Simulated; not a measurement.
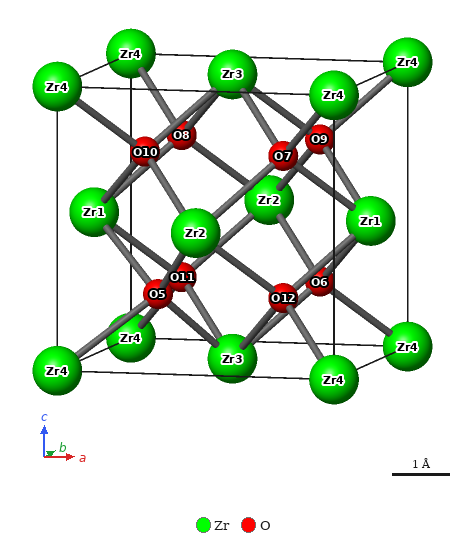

Figure 1. The structure (ball-and-stick view of the cell of the calculation, seen slightly off an axis; atoms are numbered from 1 in the order of the input). An atom can appear more than once, as a periodic image.

# What a change does: single-point calculation on ZrO₂

System: ZrO₂ (Cmm2, 12 atoms in the cell).
Method of run 1: DFT PBE, scalar-relativistic, plane waves, PAW, no spin polarisation.

The structure derives from an entry of the Crystallography Open Database. Text and figures count atoms from 1; the logs count them from 0 in places.

## Input, run 1
```yaml
crystal:
  lattice:
    - [5.07, 0.0, 0.0]
    - [0.0, -5.07, 0.0]
    - [0.0, 0.0, -5.07]
  atoms:
    - { symbol: Zr, position: [0.0, 0.5, 0.5] }
    - { symbol: Zr, position: [0.5, 0.0, 0.5] }
    - { symbol: Zr, position: [0.5, 0.5, 0.0] }
    - { symbol: Zr, position: [0.0, 0.0, 0.0] }
    - { symbol: O, position: [0.2973372781, 0.25, 0.25] }
    - { symbol: O, position: [0.75, 0.75, 0.25] }
    - { symbol: O, position: [0.75, 0.25, 0.75] }
    - { symbol: O, position: [0.25, 0.75, 0.75] }
    - { symbol: O, position: [0.75, 0.75, 0.75] }
    - { symbol: O, position: [0.25, 0.25, 0.75] }
    - { symbol: O, position: [0.25, 0.75, 0.25] }
    - { symbol: O, position: [0.75, 0.25, 0.25] }
basis:
  ecutwfc: 420
kpoints:
  mp_grid: { grid: [6, 6, 6] }
hamiltonian:
  xc: pbe
scf:
  occupations: { method: gaussian, width: 0.05 }
output:
  forces: true
  stress: true
  eigenvalues: true
```

Launched with:
```bash
dft run input.yaml --threads 2 --pin off --max-ram 5120MiB --backend cpu --events-out ev --progress --plain --runs-dir out
```

Hardware: 2 threads of Arm Neoverse V2, 24 GiB of memory available, shared host.

## Output, shortened to warnings, some set-up lines, iterations and results (run 1)
```
Basis set: ecut = 420 eV, 2517 PW (Γ), exchange–correlation on 72×72×72 points (8 copies of the dense FFT grid, shifted against one another)
Symmetry: 4 space group operations
k-points: 52 of 216 (time reversal used)
Initial density: superposition of atomic densities (neutral atoms: chi_scale 0, normalization atom), corrected by the library's trained network
[...]
SCF iter   1: F=—  HF=-21294.864576 eV  |F-HF|=—  |Δ(HF+E_count)|=         —  Δρ=2.46e-3  dr2=4.92e-3  ethr=1.77e-3  ⟨swp⟩=6.1  Hψ=12033  notcnv=0
SCF iter   2: F=—  HF=-21294.863234 eV  |F-HF|=—  |Δ(HF+E_count)|=   1.34e-3  Δρ=1.07e-3  dr2=4.98e-4  ethr=5.12e-6  ⟨swp⟩=2.0  Hψ=6088  notcnv=0  defer=17
SCF iter   3: F=—  HF=-21294.863486 eV  |F-HF|=—  |Δ(HF+E_count)|=   2.52e-4  Δρ=5.27e-4  dr2=1.17e-4  ethr=5.19e-7  ⟨swp⟩=2.0  Hψ=4237  notcnv=0
SCF iter   4: F=—  HF=-21294.863665 eV  |F-HF|=—  |Δ(HF+E_count)|=   1.79e-4  Δρ=8.61e-5  dr2=5.34e-6  ethr=1.22e-7  ⟨swp⟩=2.0  Hψ=5304  notcnv=0
SCF iter   5: F=—  HF=-21294.862843 eV  |F-HF|=—  |Δ(HF+E_count)|=   8.22e-4  Δρ=4.33e-5  dr2=2.47e-6  ethr=5.57e-9  ⟨swp⟩=2.0  Hψ=4576  notcnv=0
SCF iter   6: F=—  HF=-21294.862843 eV  |F-HF|=—  |Δ(HF+E_count)|=   1.16e-7  Δρ=1.05e-5  dr2=1.20e-7  ethr=2.57e-9  ⟨swp⟩=2.0  Hψ=4389  notcnv=0
SCF iter   7: F=-21294.862843 eV  HF=-21294.862843 eV  |F-HF|=7.85e-9  |Δ(HF+E_count)|=   1.18e-7  Δρ=4.52e-6  dr2=2.33e-8  ethr=1.04e-10  ⟨swp⟩=4.1  Hψ=9180  notcnv=0
SCF 1 converged in 7 iterations: F = -21294.862843 eV  dr2 = 2.33e-8
SCF converged after 7 iterations
Free energy (F): -21294.862843 eV
Harris-Foulkes:  -21294.862843 eV  (|F-HF|=7.85e-9)
Internal energy: -21294.862843 eV  (E = F + TS)
E sigma→0 (E₀):  -21294.862843 eV
Fermi energy:    14.052193 eV
--- Per-component energies (eV) ---
  E_band       = -224.759223
  E_kinetic    = 2757.704150
  E_local      = -4538.863503  (includes V_loc(G=0)·N_el)
  E_nonlocal   = 685.003251
  E_hartree    = 1502.998178
  E_xc         = -1249.890396
  E_vxc        = -1534.150493  (∫ρ·V_xc dr)
  E_paw        = -13075.975531  (= ΣΔE_a)
  E_vpaw       = -600.471967  (= ΣTr[D̂ρ^β])
  E_aug_tail   = 0.020152  (compensation charges beyond the density's cutoff)
  E_ewald      = -7375.859145
  E_smearing   = -0.000000  (= −TS)
  E_closure    = 0.000000  (closes the sum)
  Σ components = -21294.862843   (vs F -21294.862843, Δ=0.00e0)
--- Forces (eV/Å), atoms counted from 1 ---
  atom   1  Zr    -0.02709101    -0.12014146    -0.12014146
  atom   2  Zr     0.33125084     0.27799433    -0.27799433
  atom   3  Zr     0.33125084    -0.27799433     0.27799433
  atom   4  Zr    -0.02709101     0.12014146     0.12014146
  atom   5  O     -2.91053776     0.00000000     0.00000000
  atom   6  O      0.09718328     0.00000000     0.00000000
  atom   7  O      0.09718328     0.00000000     0.00000000
  atom   8  O      0.00306920     0.00000000     0.00000000
  atom   9  O      0.60793222     0.00000000    -0.00000000
  atom  10  O     -0.38208155     0.00000000    -0.00000000
  atom  11  O     -0.38208155     0.00000000    -0.00000000
  atom  12  O      2.26105164     0.00000000    -0.00000000
  max |Σ_I F_I| component: 3.84e-5 eV/Å
--- Stress (GPa, compression-positive) ---
        8.703604      -0.000000      -0.000000
       -0.000000       7.568676      -2.321911
       -0.000000      -2.321911       7.568676
  P = ⅓ Tr σ = 7.9470 GPa (79.470 kbar)
```

The input of run 2 differs as follows (lines with − go, lines with + come):
```diff
+  mixing: { algorithm: anderson, beta: 0.05, ndim: 2 }
```

Predict how the results change.

Both reach the same energy, so the change doesn't alter the result. The SCF takes 28 iterations against 7. On the same kind of shared host run 2 took about 2.6 times as long.

## Output, shortened to warnings, some set-up lines, iterations and results (run 2)
```
Basis set: ecut = 420 eV, 2517 PW (Γ), exchange–correlation on 72×72×72 points (8 copies of the dense FFT grid, shifted against one another)
Symmetry: 4 space group operations
k-points: 52 of 216 (time reversal used)
Initial density: superposition of atomic densities (neutral atoms: chi_scale 0, normalization atom), corrected by the library's trained network
[...]
SCF iter   1: F=—  HF=-21294.864576 eV  |F-HF|=—  |Δ(HF+E_count)|=         —  Δρ=2.46e-3  dr2=4.92e-3  ethr=1.77e-3  ⟨swp⟩=6.1  Hψ=12033  notcnv=0
SCF iter   2: F=—  HF=-21294.863326 eV  |F-HF|=—  |Δ(HF+E_count)|=   1.25e-3  Δρ=2.27e-3  dr2=4.04e-3  ethr=5.12e-6  ⟨swp⟩=2.0  Hψ=4983  notcnv=0  defer=12  κ⁻¹=1.0e0(r=1)
SCF iter   3: F=—  HF=-21294.863224 eV  |F-HF|=—  |Δ(HF+E_count)|=   1.02e-4  Δρ=1.03e-3  dr2=4.38e-4  ethr=4.20e-6  ⟨swp⟩=2.0  Hψ=4439  notcnv=0  κ⁻¹=1.0e0(r=1)
SCF iter   4: F=—  HF=-21294.863260 eV  |F-HF|=—  |Δ(HF+E_count)|=   3.58e-5  Δρ=9.78e-4  dr2=3.90e-4  ethr=4.56e-7  ⟨swp⟩=1.0  Hψ=2912  notcnv=0  κ⁻¹=1.0e0(r=1)
SCF iter   5: F=—  HF=-21294.863630 eV  |F-HF|=—  |Δ(HF+E_count)|=   3.71e-4  Δρ=1.84e-4  dr2=2.11e-5  ethr=4.06e-7  ⟨swp⟩=2.0  Hψ=5304  notcnv=0  κ⁻¹=1.0e0(r=1)
[... 19 lines ...]
SCF iter  25: F=—  HF=-21294.862843 eV  |F-HF|=—  |Δ(HF+E_count)|=  3.64e-12  Δρ=2.32e-5  dr2=1.59e-7  ethr=1.86e-10  ⟨swp⟩=1.0  Hψ=2912  notcnv=0  κ⁻¹=1.0e0(r=1)
SCF iter  26: F=—  HF=-21294.862843 eV  |F-HF|=—  |Δ(HF+E_count)|=   5.63e-8  Δρ=1.94e-5  dr2=1.22e-7  ethr=1.66e-10  ⟨swp⟩=1.0  Hψ=2912  notcnv=0  κ⁻¹=1.0e0(r=1)
SCF iter  27: F=—  HF=-21294.862843 eV  |F-HF|=—  |Δ(HF+E_count)|=   4.73e-8  Δρ=1.82e-5  dr2=1.09e-7  ethr=1.04e-10  ⟨swp⟩=2.9  Hψ=6026  notcnv=0  κ⁻¹=1.0e0(r=1)
SCF iter  28: F=-21294.862843 eV  HF=-21294.862843 eV  |F-HF|=1.63e-7  |Δ(HF+E_count)|=   1.99e-7  Δρ=1.34e-5  dr2=7.89e-8  ethr=1.04e-10  ⟨swp⟩=3.1  Hψ=8115  notcnv=0
SCF 1 converged in 28 iterations: F = -21294.862843 eV  dr2 = 7.89e-8
SCF converged after 28 iterations
Stability not checked: this state was not tested for a lower state beside it, because the mixer in use, unlike msr1, does not test its closes by its own steps (another_mixer; see scf.mixing.algorithm and scf.lower_state_search)
Free energy (F): -21294.862843 eV
Harris-Foulkes:  -21294.862843 eV  (|F-HF|=1.63e-7)
Internal energy: -21294.862843 eV  (E = F + TS)
E sigma→0 (E₀):  -21294.862843 eV
Fermi energy:    14.052167 eV
--- Per-component energies (eV) ---
  E_band       = -224.763603
  E_kinetic    = 2757.705873
  E_local      = -4538.866609  (includes V_loc(G=0)·N_el)
  E_nonlocal   = 685.004018
  E_hartree    = 1502.999487
  E_xc         = -1249.890652
  E_vxc        = -1534.150791  (∫ρ·V_xc dr)
  E_paw        = -13075.975968  (= ΣΔE_a)
  E_vpaw       = -600.471002  (= ΣTr[D̂ρ^β])
  E_aug_tail   = 0.020152  (compensation charges beyond the density's cutoff)
  E_ewald      = -7375.859145
  E_smearing   = -0.000000  (= −TS)
  E_closure    = -0.000000  (closes the sum)
  Σ components = -21294.862843   (vs F -21294.862843, Δ=0.00e0)
--- Forces (eV/Å), atoms counted from 1 ---
  atom   1  Zr    -0.02711400    -0.12017322    -0.12017322
  atom   2  Zr     0.33124128     0.27797914    -0.27797914
  atom   3  Zr     0.33124128    -0.27797914     0.27797914
  atom   4  Zr    -0.02711400     0.12017322     0.12017322
  atom   5  O     -2.91044605     0.00000000     0.00000000
  atom   6  O      0.09716355    -0.00000000     0.00000000
  atom   7  O      0.09716355     0.00000000     0.00000000
  atom   8  O      0.00310097    -0.00000000     0.00000000
  atom   9  O      0.60792594     0.00000000    -0.00000000
  atom  10  O     -0.38206387     0.00000000    -0.00000000
  atom  11  O     -0.38206387     0.00000000    -0.00000000
  atom  12  O      2.26101448    -0.00000000    -0.00000000
  max |Σ_I F_I| component: 4.92e-5 eV/Å
--- Stress (GPa, compression-positive) ---
        8.703650      -0.000000      -0.000000
       -0.000000       7.568688      -2.321854
       -0.000000      -2.321854       7.568688
  P = ⅓ Tr σ = 7.9470 GPa (79.470 kbar)
```

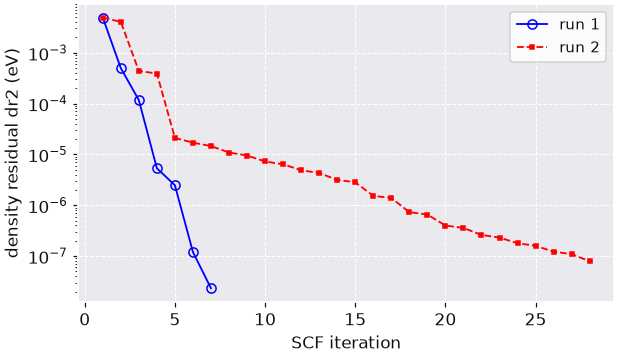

Figure 2. Convergence of the two runs: density residual dr2 against the SCF iteration. Run 1 takes 7 iterations in all, and run 2 takes 28.

## The two runs side by side

| quantity | run 1 | run 2 |
| --- | --- | --- |
| outcome | converged | converged |
| free energy per atom (eV) | −1774.5719 | −1774.5719 |
| gap on the mesh (eV) | 3.35 | 3.35 |
| pressure (GPa) | 7.95 | 7.95 |
| largest force (eV/Å) | 2.911 | 2.910 |
| SCF iterations | 7 | 28 |
| irreducible k-points | 52 | 52 |
| plane waves at Γ | 2517 | 2517 |
| wall time (shared host) | 15 s | 38 s |

For both runs: The cell is under a pressure of 7.9 GPa at this level, so it is not at its volume of zero pressure.
